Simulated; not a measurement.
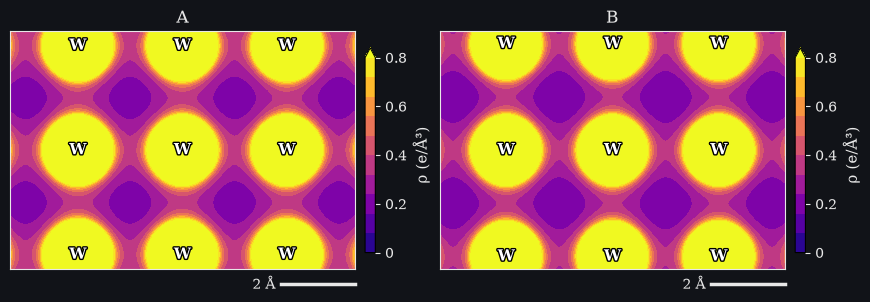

W. The valence charge density (pseudo) of two cells that differ in size, on the (101) plane of each (indices in the axes of the calculation cell), at one length scale and on one colour scale: B has 16.9 Å³ an atom and A 16.1.

All numbers below come from DFT, LDA, PAW with the program's default frozen-core files, scalar-relativistic.

In a PAW calculation such maps are meaningful between the atoms, not at the nuclei.

Q: What does the compression do to the bonding and the properties?

A: From the larger cell to the smaller, the shortest W–W contact goes from 2.88 to 2.83 Å, and the density at its midpoint from 0.34 to 0.36 e/Å³; the pressure goes from −20 to −7 GPa.

Two timed runs behind this needed 2.3 s of wall time each, on one thread of Intel Xeon Platinum 8488C (Sapphire Rapids). The hosts were shared, so the times are rough. The program was a development build.
